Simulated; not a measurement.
# Mg (I4/mmm): convergence with scf exx energy threshold

Aim: find how far scf exx energy threshold must go before the results for Mg settle, at PBE0. This setting moves, with any that are tied to it; all else stays.

All numbers are computed with an electronic-structure code; they aren't measurements. Logs are shortened: lines on timing, memory, paths and dates and some standing lists are left out, and cuts for length are marked.

## 1. The crystal as given

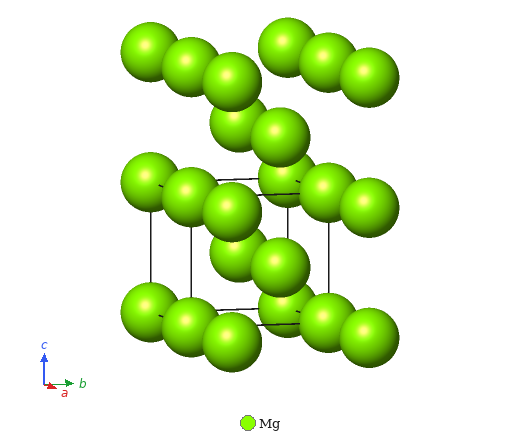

The structure, seen slightly off an axis (magnesium green).

This isn't the form of Mg at room conditions, which is hcp.

## 2. With scf exx energy threshold 0.01

Contents of input.yaml:

```yaml
crystal:
  lattice:
    - [-1.83599163, 1.83599163, 1.67940402]
    - [1.83599163, -1.83599163, 1.67940402]
    - [1.83599163, 1.83599163, -1.67940402]
  atoms:
    - { symbol: Mg, position: [0.0, 0.0, 0.0] }
hamiltonian:
  xc: pbe0
  pseudopotentials: { kind: paw, level: accurate }
kpoints:
  mp_grid: { grid: [6, 6, 6] }
scf:
  occupations: { method: fermi_dirac, width: 0.1 }
  exx: { energy_threshold: 0.01 }
output:
  forces: true
  stress: true
  eigenvalues: true
```

Potentials or basis: built-in PAW earlier set.

Launch:

```console
> dft run input.yaml --threads 2 --pin off --max-ram 5632MiB --backend cpu --events-out ev --progress --plain --runs-dir out
```

What it wrote:

```text
Warning: output.stress: scf.convergence.dr2_threshold = 1e-7 eV (the SCF's general default) is looser than the 1e-10 eV advised for a printed stress (1e-10 eV for each atom of the cell: 1). What an SCF threshold leaves in a stress goes as its square root, and in the free energy as the threshold itself, and one threshold admits the most on a small cell: of the crystals measured, under no hybrid functional and no lock of the moments, on runs that ended without the residual-converged pass, on stresses that held no estimate of that error, the worst erred by over 100 MPa in a component at 1e-7 eV an atom and by under 5 at 1e-10. Set scf.convergence.dr2_threshold to 1e-10 eV or tighter. The threshold is an SCF's pass mark: one that does not reach it within its budget of iterations ends unconverged, or closes short of it on a stop that the run arms, and scf.convergence.dr2_threshold's page says what that costs each kind of run
Warning: output.stress: scf.exx.energy_threshold = 1e-2 eV is looser than the 1e-8 eV advised for a stress under a hybrid functional (1e-8 eV for each atom of the cell: 1). Every SCF of the exchange loop can meet its threshold on dr2 while the loop round them stops early: no threshold on dr2 bounds what that leaves in the stress. Set scf.exx.energy_threshold to 1e-8 eV or tighter. The threshold is the loop's pass mark: a loop that does not reach it within its budget of cycles ends unconverged, and scf.exx.energy_threshold's page has the law
Warning: RAYON_NUM_THREADS=2 ignored (pool sized by the plan → 2); use --threads N
Engine: dft, x86_64-unknown-linux-gnu
Pseudopotentials: kind: paw, level: accurate
Pseudopotential: Mg, paw, valence charge 10, recommended cutoff 760 eV (high), Mg.paw
Functional definition: PBE0
  parameter a = 0.25
  parameter kappa = 0.804
  parameter beta = 0.06672455060314922
  exchange = (1 - a)*pbe_x(kappa = kappa, mu = beta*pi^2/3) + a*exact_x
  correlation = pbe_c(beta = beta)
Crystal: 1 atoms, lattice volume = 22.644 Å³
Basis set: ecut = 760 eV, 1067 PW (Γ), exchange–correlation on 60×60×60 points (8 copies of the dense FFT grid, shifted against one another)
Bands: 9, of which v1, the nominal top of the filled ones, is band 5 counted from 1 (4 counted from 0)
Symmetry: 16 space group operations
Space group: I4/mmm (ITA 139), of the structure as read, at distance tolerance 2.8e-5 Å
k-points: 30 of 216
Non-local potential: Mg, projectors of the file, l = 0: 2, l = 1: 3, l = 2: 1, l = 3: 1
PAW form: soft (Blöchl's): semilocal exchange-correlation on the pseudo side does not see the compensation charge
PAW frozen core: Mg, regenerated for the run's functional, and the local potential with it (the file was generated under x = pbe(κ = 0.804, μ = 0.2195149727645171), c = pbe(β = 0.06672455060314922))
PAW one-centre angular grid: Mg, 194 points (default); XC on 64 Gauss nodes
Initial density: superposition of atomic densities (chi_scale 0.1, normalization cell)
Initial wavefunctions: pseudopotential atomic-orbital guess
Functional: x = pbe(κ = 0.804, μ = 0.2195149727645171), c = pbe(β = 0.06672455060314922), warm-up for x = 0.75 pbe(κ = 0.804, μ = 0.2195149727645171) + 0.25 exact, c = pbe(β = 0.06672455060314922)
iter 1 solved again at ethr=5.20e-4 eV; its pass at ethr=1.00e-1 eV (dr2=5.20e-2 eV) is discarded
SCF iter   1: F=—  HF=-1923.808369 eV  |F-HF|=—  |Δ(HF+E_count)|=         —  Δρ=1.34e-2  dr2=5.16e-2  ethr=5.20e-4  ⟨swp⟩=4.0  Hψ=1711  notcnv=0
preconditioner: auto → none  [metal: Δε(μ)=0.046 eV  Ē_g=10.093 eV  σ=0.100 eV  W_gap=0.11  n_scr=0 (ndim 8)  ℏωp=11.0 eV  f_vac=0.000  D(μ)=0.57/eV (n_scr^D=0)]
SCF iter   2: F=—  HF=-1923.802336 eV  |F-HF|=—  |Δ(HF+E_count)|=   6.03e-3  Δρ=6.82e-3  dr2=1.19e-2  ethr=5.16e-4  ⟨swp⟩=2.0  Hψ=526  notcnv=0
iter 3 solved again at ethr=5.23e-7 eV; its pass at ethr=1.19e-4 eV (dr2=5.23e-5 eV) is discarded
SCF iter   3: F=—  HF=-1923.800964 eV  |F-HF|=—  |Δ(HF+E_count)|=   1.37e-3  Δρ=7.89e-4  dr2=3.05e-5  ethr=5.23e-7  ⟨swp⟩=3.9  Hψ=1081  notcnv=0
eigensolver tolerance schedule: the retry pair's looser diagonalisation over-reported the residual by 0.71 of it (diagonalisation noise at 0.72 of the residual, at the tolerance the schedule requests for it); recorded, not acted on — ethr = c·dr2/N_el stays at c = 1.0e-1
SCF iter   4: F=—  HF=-1923.800934 eV  |F-HF|=—  |Δ(HF+E_count)|=   3.02e-5  Δρ=1.49e-4  dr2=1.32e-6  ethr=3.05e-7  ⟨swp⟩=3.0  Hψ=550  notcnv=0
SCF iter   5: F=—  HF=-1923.800934 eV  |F-HF|=—  |Δ(HF+E_count)|=   2.87e-7  Δρ=1.54e-5  dr2=4.29e-8  ethr=1.32e-8  ⟨swp⟩=3.0  Hψ=466  notcnv=0
SCF iter   6: F=-1923.800934 eV  HF=-1923.800934 eV  |F-HF|=2.85e-10  |Δ(HF+E_count)|=   1.83e-8  Δρ=1.78e-6  dr2=4.02e-10  ethr=4.29e-10  ⟨swp⟩=2.3  Hψ=436  notcnv=0
SCF 1 converged in 6 iterations: F = -1923.800934 eV  dr2 = 4.02e-10
Initial density: handed on by an earlier stage of this run
Initial wavefunctions: those handed on with the density
Functional: x = 0.75 pbe(κ = 0.804, μ = 0.2195149727645171) + 0.25 exact, c = pbe(β = 0.06672455060314922)
Frozen-core exchange: fock
iter 1 solved again at ethr=1.82e-5 eV; its pass at ethr=1.00e-1 eV (dr2=1.82e-3 eV) is discarded
SCF iter   1: F=—  HF=-1924.200156 eV  |F-HF|=—  |Δ(HF+E_count)|=         —  Δρ=4.90e-3  dr2=2.12e-3  ethr=1.82e-5  ⟨swp⟩=4.1  Hψ=1271  notcnv=0
preconditioner: auto → none  [metal: Δε(μ)=0.097 eV  Ē_g=11.844 eV  σ=0.100 eV  W_gap=0.24  n_scr=0 (ndim 8)  ℏωp=11.0 eV  f_vac=0.000  D(μ)=0.42/eV (n_scr^D=0)]
SCF iter   2: F=—  HF=-1924.198988 eV  |F-HF|=—  |Δ(HF+E_count)|=   1.17e-3  Δρ=1.29e-3  dr2=4.24e-4  ethr=1.81e-5  ⟨swp⟩=3.0  Hψ=527  notcnv=0
SCF iter   3: F=—  HF=-1924.198947 eV  |F-HF|=—  |Δ(HF+E_count)|=   4.07e-5  Δρ=2.76e-4  dr2=2.81e-4  ethr=1.46e-6  ⟨swp⟩=2.7  Hψ=454  notcnv=0
SCF iter   4: F=—  HF=-1924.200494 eV  |F-HF|=—  |Δ(HF+E_count)|=   1.55e-3  Δρ=3.94e-4  dr2=1.25e-4  ethr=7.24e-8  ⟨swp⟩=4.0  Hψ=831  notcnv=0
SCF iter   5: F=—  HF=-1924.200484 eV  |F-HF|=—  |Δ(HF+E_count)|=   1.00e-5  Δρ=1.81e-5  dr2=1.08e-4  ethr=7.24e-8  ⟨swp⟩=3.0  Hψ=559  notcnv=0
SCF iter   6: F=—  HF=-1924.200707 eV  |F-HF|=—  |Δ(HF+E_count)|=   2.23e-4  Δρ=1.05e-4  dr2=9.42e-5  ethr=8.79e-10  ⟨swp⟩=4.1  Hψ=869  notcnv=0
Mixer restart at iter 6: flushing history
SCF iter   7: F=—  HF=-1924.200881 eV  |F-HF|=—  |Δ(HF+E_count)|=   1.74e-4  Δρ=8.24e-5  dr2=7.27e-5  ethr=8.79e-10  ⟨swp⟩=4.0  Hψ=655  notcnv=0
SCF iter   8: F=—  HF=-1924.201021 eV  |F-HF|=—  |Δ(HF+E_count)|=   1.40e-4  Δρ=6.25e-5  dr2=4.58e-5  ethr=8.79e-10  ⟨swp⟩=3.9  Hψ=644  notcnv=0
SCF iter   9: F=—  HF=-1924.201169 eV  |F-HF|=—  |Δ(HF+E_count)|=   1.48e-4  Δρ=2.54e-5  dr2=1.03e-5  ethr=8.79e-10  ⟨swp⟩=3.8  Hψ=662  notcnv=0
SCF iter  10: F=-1924.201202 eV  HF=-1924.201202 eV  |F-HF|=2.73e-8  |Δ(HF+E_count)|=   3.33e-5  Δρ=1.33e-5  dr2=2.97e-7  ethr=8.79e-10  ⟨swp⟩=3.8  Hψ=610  notcnv=0
SCF 2 stopped early in 10 iterations: F = -1924.201202 eV  dr2 = 2.97e-7
hybrid outer 1: dexx = +4.847e-3 eV, tail = 2.71e-6 eV
Frozen-core exchange: fock
SCF iter   1: F=—  HF=-1924.199584 eV  |F-HF|=—  |Δ(HF+E_count)|=         —  Δρ=1.90e-4  dr2=5.32e-5  ethr=9.21e-8  ⟨swp⟩=4.0  Hψ=836  notcnv=0
preconditioner: auto → none  [insulator: Δε(μ)=0.391 eV  Ē_g=11.854 eV  σ=0.100 eV  W_gap=0.73  n_scr=0 (ndim 8)  ℏωp=11.0 eV  f_vac=0.000  D(μ)=0.21/eV (n_scr^D=0)]
SCF iter   2: F=—  HF=-1924.201150 eV  |F-HF|=—  |Δ(HF+E_count)|=   1.57e-3  Δρ=4.07e-5  dr2=1.41e-5  ethr=3.20e-8  ⟨swp⟩=3.8  Hψ=619  notcnv=0
SCF iter   3: F=—  HF=-1924.201172 eV  |F-HF|=—  |Δ(HF+E_count)|=   2.19e-5  Δρ=1.93e-5  dr2=3.32e-7  ethr=1.15e-9  ⟨swp⟩=4.0  Hψ=700  notcnv=0
SCF iter   4: F=-1924.201173 eV  HF=-1924.201173 eV  |F-HF|=6.74e-9  |Δ(HF+E_count)|=   3.24e-7  Δρ=7.20e-6  dr2=2.79e-8  ethr=1.06e-9  ⟨swp⟩=2.7  Hψ=473  notcnv=0
SCF 3 converged in 4 iterations: F = -1924.201173 eV  dr2 = 2.79e-8
  Residual-converged pass: ⟨swp⟩=2.9  Hψ=522  notcnv=0  max |occ|·‖R‖ = 6.7e-6 eV (tolerance 6.7e-6 eV)  dr2=2.78e-8  dr2_onsite=3.86e-10  max |Δocc| = 1.8e-12
hybrid outer 2: dexx = +1.803e-7 eV, tail = 8.35e-8 eV, Δε = 3.61e-3 eV (about 1.90e-3 eV left of the loop's levels)
hybrid SCF converged: 2 outer / 14 inner (+6 warm-up), last move |dexx| = 1.80e-7 eV, tail = 8.35e-8 eV
Stability not checked: this state was not tested for a lower state beside it, because the functional holds exact exchange (a hybrid, or Hartree-Fock), whose exchange loop this test does not read (fock_operator; see scf.lower_state_search)
Free energy (F): -1924.201173 eV
Frozen-core exchange: fock
Harris-Foulkes:  -1924.201173 eV  (|F-HF|=6.74e-9)
Internal energy: -1924.193674 eV  (E = F + TS)
E sigma→0 (E₀):  -1924.197423 eV
Entropy (-TS):   -0.007498 eV (-7.498 meV/atom)
Fermi energy:    5.897421 eV
--- Per-component energies (eV) ---
  E_band       = -394.807553
  E_kinetic    = 188.849028
  E_local      = -1528.213867  (includes V_loc(G=0)·N_el)
  E_nonlocal   = -105.584425
  E_hartree    = 587.272575
  E_xc         = -41.953323
  E_vxc        = -54.151113  (∫ρ·V_xc dr)
  E_exx        = -55.029897  (= α·E_x^exact, valence–valence)
  E_paw        = -234.578293  (= ΣΔE_a)
  E_vpaw       = 39.807616  (= ΣTr[D̂ρ^β])
  E_aug_tail   = -0.000030  (compensation charges beyond the density's cutoff)
  E_ewald      = -734.920965
  E_core_change = -0.034485  (= ΣΔE_core)
  E_smearing   = -0.007498  (= −TS)
  E_closure    = 0.000008  (closes the sum)
  Σ components = -1924.201173   (vs F -1924.201173, Δ=0.00e0)
--- Forces (eV/Å), atoms counted from 1 ---
  atom   1  Mg    -0.00000000     0.00000000    -0.00000000
  max |Σ_I F_I| component: 4.93e-32 eV/Å
--- Stress (GPa, compression-positive) ---
       -1.206166      -0.000000       0.000000
       -0.000000      -1.206166      -0.000000
        0.000000       0.000000       4.409054
  P = ⅓ Tr σ = 0.6656 GPa (6.656 kbar)
--- Band table (eV; the first three rows and the last of 30) ---
  k-point 0: bands = ["-76.2377", "-41.1084", "-41.1084", "-41.0993", "-2.8175", "18.9432", "20.8372", "20.8372", "21.1295"]
  k-point 1: bands = ["-76.2368", "-41.1171", "-41.1080", "-41.1017", "-2.1074", "14.3906", "19.0285", "19.3443", "20.1899"]
  k-point 2: bands = ["-76.2351", "-41.1344", "-41.1073", "-41.1066", "0.0325", "8.9750", "17.2906", "17.9876", "18.9769"]
  k-point 29: bands = ["-76.2316", "-41.1347", "-41.1347", "-41.1195", "9.8020", "9.8020", "10.0915", "10.7270", "12.0683"]
```

It took 54 s on 2 threads of Intel Xeon at 2.50GHz (Skylake/Cascade Lake), shared host; peak memory 1.2 GiB.

Results:

| Quantity | Value |
| --- | --- |
| Free energy | -1924.2012 eV |
| Pressure | 0.7 GPa |
| Band gap on the k mesh | none (metal or under the smearing width) |

## 3. With scf exx energy threshold 0.001

input.yaml: that of step 2 with these lines changed.

```diff
@@ -14,3 +14,3 @@
   occupations: { method: fermi_dirac, width: 0.1 }
-  exx: { energy_threshold: 0.01 }
+  exx: { energy_threshold: 0.001 }
 output:
```

Potentials or basis: built-in PAW earlier set.

Launch:

```console
> dft run input.yaml --threads 2 --pin off --max-ram 5632MiB --backend cpu --events-out ev --progress --plain --runs-dir out
```

Run time: 54 s. Hardware: 2 threads of Intel Xeon at 2.50GHz (Skylake/Cascade Lake), shared host; peak memory 1.2 GiB.

Results:

* Free energy: -1924.2012 eV
* Pressure: 0.7 GPa
* Band gap on the k mesh: none (metal or under the smearing width)

## 4. With scf exx energy threshold 0.0001

input.yaml: that of step 3 with these lines changed.

```diff
@@ -14,3 +14,3 @@
   occupations: { method: fermi_dirac, width: 0.1 }
-  exx: { energy_threshold: 0.001 }
+  exx: { energy_threshold: 0.0001 }
 output:
```

Launch:

```console
> dft run input.yaml --threads 2 --pin off --max-ram 5632MiB --backend cpu --events-out ev --progress --plain --runs-dir out
```

Wall time 54 s (2 threads of Intel Xeon at 2.50GHz (Skylake/Cascade Lake), shared host); peak memory 1.2 GiB.

Results:

```
Free energy            : -1924.2012 eV
Pressure               : 0.7 GPa
Band gap on the k mesh : none (metal or under the smearing width)
```

## 5. With scf exx energy threshold 1e-05

input.yaml: that of step 4 with these lines changed.

```diff
@@ -14,3 +14,3 @@
   occupations: { method: fermi_dirac, width: 0.1 }
-  exx: { energy_threshold: 0.0001 }
+  exx: { energy_threshold: 1.0e-05 }
 output:
```

Launch:

```console
> dft run input.yaml --threads 2 --pin off --max-ram 5632MiB --backend cpu --events-out ev --progress --plain --runs-dir out
```

Run time: 51 s. Hardware: 2 threads of Intel Xeon at 2.50GHz (Skylake/Cascade Lake), shared host; peak memory 1.2 GiB.

Results (log left out):

```yaml
Free_energy: -1924.2012 eV
Pressure: 0.7 GPa
Band_gap_on_the_k_mesh: none (metal or under the smearing width)
```

## 6. With scf exx energy threshold 1e-06

input.yaml: that of step 5 with these lines changed.

```diff
@@ -14,3 +14,3 @@
   occupations: { method: fermi_dirac, width: 0.1 }
-  exx: { energy_threshold: 1.0e-05 }
+  exx: { energy_threshold: 1.0e-06 }
 output:
```

Potentials or basis: built-in PAW earlier set.

Launch:

```console
> dft run input.yaml --threads 2 --pin off --max-ram 5632MiB --backend cpu --events-out ev --progress --plain --runs-dir out
```

It took 49 s on 2 threads of Intel Xeon at 2.50GHz (Skylake/Cascade Lake), shared host; peak memory 1.2 GiB.

Results (log left out):

```
Free energy            : -1924.2012 eV
Pressure               : 0.7 GPa
Band gap on the k mesh : none (metal or under the smearing width)
```

## 7. With scf exx energy threshold 1e-07

input.yaml: that of step 6 with these lines changed.

```diff
@@ -14,3 +14,3 @@
   occupations: { method: fermi_dirac, width: 0.1 }
-  exx: { energy_threshold: 1.0e-06 }
+  exx: { energy_threshold: 1.0e-07 }
 output:
```

Launch:

```console
> dft run input.yaml --threads 2 --pin off --max-ram 5632MiB --backend cpu --events-out ev --progress --plain --runs-dir out
```

It took 49 s on 2 threads of Intel Xeon at 2.50GHz (Skylake/Cascade Lake), shared host; peak memory 1.2 GiB.

Results (log left out):

| Item | Value |
| --- | --- |
| Free energy | -1924.2012 eV |
| Pressure | 0.7 GPa |
| Band gap on the k mesh | none (metal or under the smearing width) |

## 8. Result

```tsv
scf exx energy threshold	energy less the tightest run, at zero smearing (meV/atom)	SCF cycles	CPU time (s)	peak memory (GiB)
0.01	0.00	20	96	1.2
0.001	0.00	20	96	1.2
0.0001	0.00	20	94	1.2
1e-05	0.00	20	95	1.2
1e-06	0.00	20	90	1.2
1e-07	0.00	21	90	1.2
```

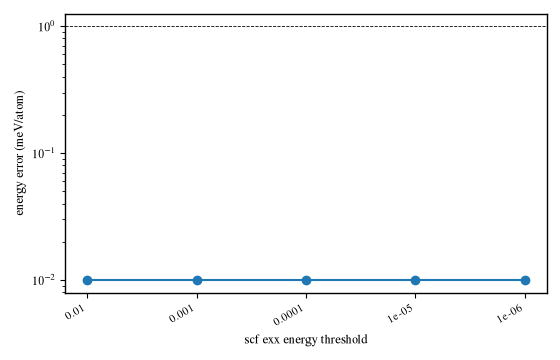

Size of the energy error against the tightest run, which is left out; errors under 0.01 meV/atom are drawn at 0.01, and the dashed line marks 1 meV/atom.

Against the tightest run, the energy stays within 1 meV/atom from 0.01 on. The tightest run that finished is the yardstick and may itself not be fully converged.

Caveats: all runs use coarse meshes; the thresholds are loose for stress.
